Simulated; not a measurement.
```xyz
20
Lattice="4.2869 -4.2869 0.0000 4.2869 4.2869 0.0000 0.0000 0.0000 9.7230" Properties=species:S:1:pos:R:3 pbc="T T T"
Ni    4.5997    2.8301    0.0806
Eu    2.4054   -1.9585    5.1015
Eu    4.7570   -0.0730    0.1073
Eu    2.4440    2.0410    5.2001
Ge    2.5527    0.0740    2.6173
Ge    4.5760   -2.1541    7.2604
Ge    5.0444    1.9680    2.5243
Ge    4.5902    2.2427    7.4915
Ge    5.1461   -1.8030    2.6723
Ge    2.4993   -0.0377    7.4384
Ge    2.6192    2.0507    0.9713
Ge    6.7924   -0.0426    7.4808
Ge    0.1897   -0.0081    5.6585
Ge    2.5372   -1.8874    0.9128
Ge    4.6970    0.0897    5.9268
Ge    4.6081   -3.4165    9.6164
Ni    2.3447    2.0483    8.4168
Ni    4.6308    0.1142    3.6894
Ni    2.5246   -2.1620    8.3752
Eu    7.7774    0.1025    2.6778
```

No Hubbard U on the f states and no spin–orbit coupling; spin-polarised.

The calculation used an electronic-structure code, DFT PBEsol, scalar-relativistic, plane waves, PAW.

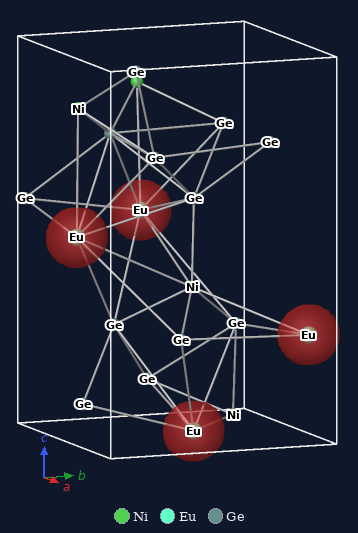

EuNiGe3 (cell with a defect). Isosurfaces of the magnetisation density (up minus down) at +0.6 (red) and −0.6 e/Å³ (blue), seen slightly off an axis. Sticks mark near contacts.

The density is the valence pseudo-density of a PAW calculation; it isn't the true density close to the nuclei.

### Where is the spin, and how is it ordered?

The largest spin moments sit on Eu: +6.6 μB (×4) in one cell of 20 atoms: parallel moments (a ferromagnetic arrangement) in this solution. The cell of the calculation (20 atoms) carries 27.3 μB of net spin moment. Only one sign reaches the isovalue.

Timing: the PBEsol relaxation behind this (20 atoms in its input) took 26 min of wall time on 8 threads of Intel Xeon 6975P-C (Granite Rapids), with a peak memory of 4 GiB. Command: `dft run input.yaml --threads 8 --pin off --max-ram 14336MiB --backend cpu --events-out ev --progress --plain --runs-dir out`. The host was shared, and the program was a development build.
